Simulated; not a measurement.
Consider TiSi (slab).

```
CELL_PARAMETERS angstrom
3.62967 0.00000 0.00000
0.00000 4.22372 0.00000
0.00000 0.00000 28.34854
ATOMIC_POSITIONS crystal
Ti 0.00000 0.05075 0.26456
Ti 0.50000 0.55075 0.26456
Si 0.00000 0.55075 0.33183
Si 0.50000 0.05075 0.33183
Ti 0.50000 0.55075 0.39910
Ti 0.00000 0.05075 0.39910
Si 0.00000 0.55075 0.46637
Si 0.50000 0.05075 0.46637
Ti 0.00000 0.05075 0.53363
Ti 0.50000 0.55075 0.53363
Si 0.00000 0.55075 0.60090
Si 0.50000 0.05075 0.60090
Ti 0.50000 0.55075 0.66817
Ti 0.00000 0.05075 0.66817
Si 0.00000 0.55075 0.73544
Si 0.50000 0.05075 0.73544
```

Not relaxed (largest force component 0.6 eV/Å); computed without spin polarisation.

These are results of an electronic-structure code, DFT PBE, scalar-relativistic, plane waves, PAW, not measurements.

**What can the converged valence pseudo-density and electron localisation function tell about the bonding?**

Ti–Si (2.63 Å): ρ is about 0.29 e/Å³ halfway; the ELF peaks at about 0.75 in the valence shell of Si, 0.9 Å from its nucleus, and is about 0.40 at the midpoint.

**Does the calculation make it a metal, or give it a gap?**

It has no gap at the Fermi level in this calculation.

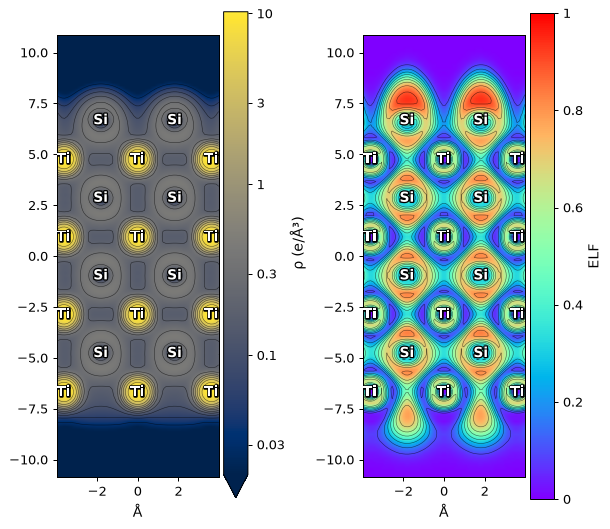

Computed valence pseudo-density and electron localisation function on the (010) plane of the calculation cell, a cut from vacuum to vacuum, in this order. 

In a PAW calculation such maps are meaningful between the atoms, not at the nuclei.

The PBE single point behind this (16 atoms in its input) needed 87 s on 2 threads of Arm Neoverse V1, with a peak memory of 1.1 GiB. The command was `dft run input.yaml --threads 2 --pin off --max-ram 5120MiB --backend cpu --events-out ev --progress --plain --runs-dir out`. The host was shared, and the program was a development build.
